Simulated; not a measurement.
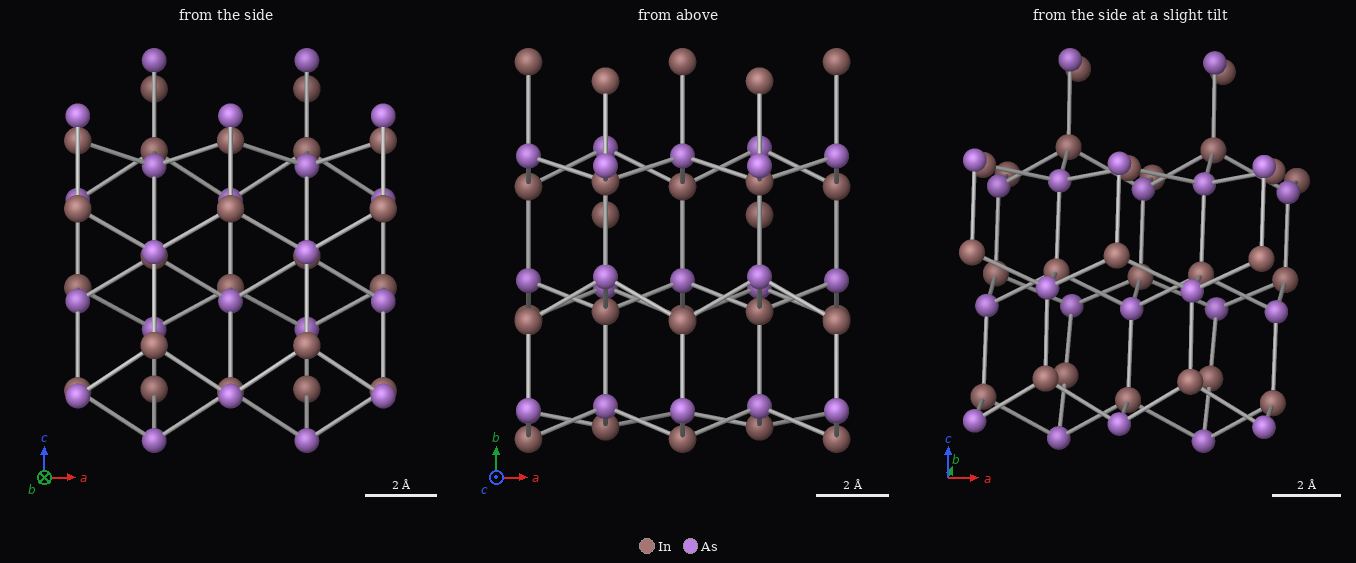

A ball-and-stick picture of a periodic slab, seen from the side, from above and from the side at a slight tilt. The surface normal points up in side views; the vacuum is left out. 2×1 cells are drawn in the plane, with atoms at the edges repeated.

The cell holds 9 In, 9 As. The slab was cut from bulk InAs (F-43m).

### With which atoms do the two faces end?

The top face ends in As, the bottom face in As.

### Estimate the thickness.

About 11 Å from the lowest to the highest atom.

### Which (hkl) is this?

(2 1 1).

It derives from a structure as deposited in the Crystallography Open Database, from which, or from its relaxed cell, a slab was cut. The atoms were relaxed in a fixed cell with DFT PBEsol, scalar-relativistic, plane waves, PAW.

Cost: the PBEsol relaxation behind this (18 atoms in its input) needed 30 min (wall time) on 2 threads of Intel Xeon Platinum 8259CL (Skylake/Cascade Lake), with a peak memory of 3.2 GiB. The host was shared, and the program was a development build.
